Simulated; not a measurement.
System: antifluorite-type Na2S, space group Fm-3m, 3 atoms in the primitive cell, in a cell relaxed beforehand; cubic a = 6.501 Å. Here all lengths are changed by ±0.5 %, and the atoms are carried along without relaxing. Computed with an electronic-structure code: PBEsol, all-electron LAPW, no spin polarisation, no spin-orbit coupling, 6×6×6 k mesh.

Unstrained, the conduction levels that are followed lie 2.43 eV (Γ), 3.70 eV (X) and 4.78 eV (L) above the valence top at Γ.

**How will the band edges respond?**

For each 1 % of strain: −97 meV at Γ, −13 meV at X and −122 meV at L. Over dlnV = 3 % that gives deformation potentials of −3.2 eV at Γ, −0.4 eV at X and −4.1 eV at L, against the valence top.

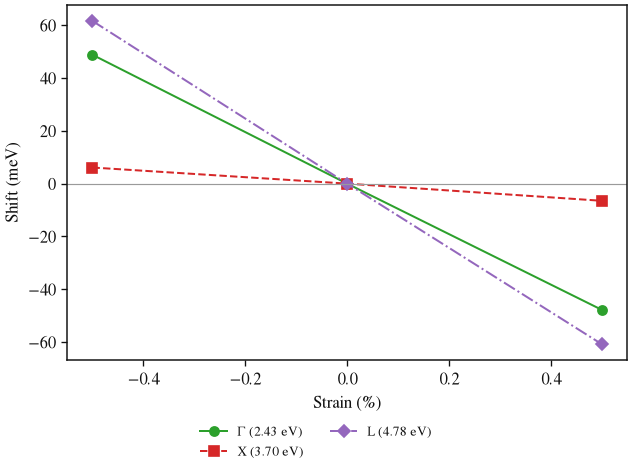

Shifts of the lowest conduction level at the points named, against the centre of the valence top at Γ (unstrained energies in the legend).

LDA, GGA and most meta-GGA functionals understate gaps.

Run times: 3 timed runs behind this (inputs of 3 atoms) took 1.2 to 1.3 s of wall time each, on 2 threads of AMD EPYC 9R45 (Zen 5). The hosts were shared, and the program was a development build.
